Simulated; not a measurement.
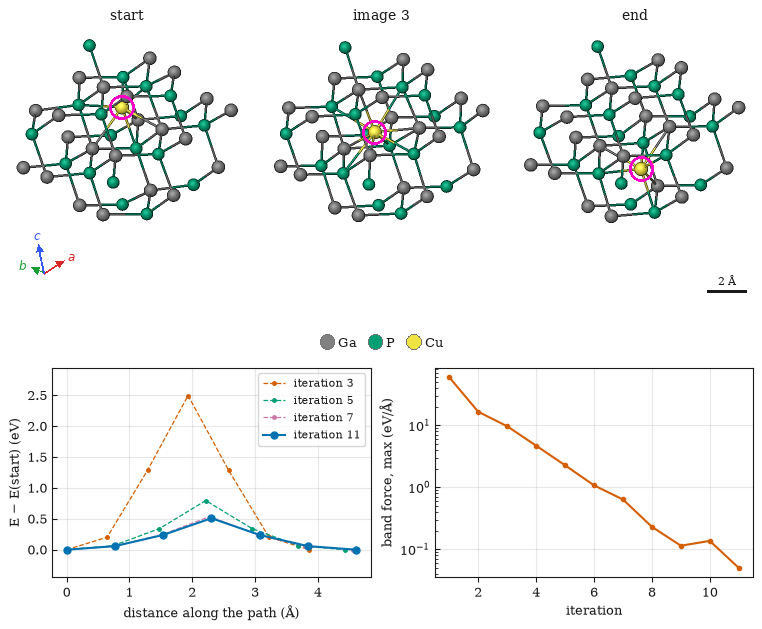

NEB run on a defect cell of composition Ga₈CuP₈ (cell charge +1) (17 atoms in the cell). Images are numbered from 0 (start) to 6 (end). The plot follows the band through its iterations. Style: ball-and-stick. Shown: the atoms within 6.0 Å of the middle of the path, slightly off an axis. The moving atom is ringed, with any periodic copies. Bonds to atoms that aren't drawn are left out.

All numbers below come from an electronic-structure code, DFT PBE, scalar-relativistic, plane waves, PAW. Run with plane-wave cutoff 420 eV; k-point mesh 2 × 2 × 2; Gaussian smearing 0.02 eV; 5 movable images; climbing image.

### How did the profile develop, and is the result final?

The result isn't final. The band hadn't converged when the run stopped after 11 iterations. The largest component of the band force went from 59 to 0.05 eV/Å. The barrier read from it is provisional, though the highest image hardly moved in the last two iterations. The first iteration put the highest image at 16.85 eV. The barrier is about 0.51 eV in both directions, with image 3 at the top; the ends have the same energy.

Limits of the set-up: the periodic images lie only 7.8 Å apart, so the values are limited by the cell's size; the cell is charged, on a uniform background, and energies carry no finite-size correction.

The run took 6.5 min on 4 threads of Arm Neoverse V1, on a shared host, peak memory 2.1 GiB.
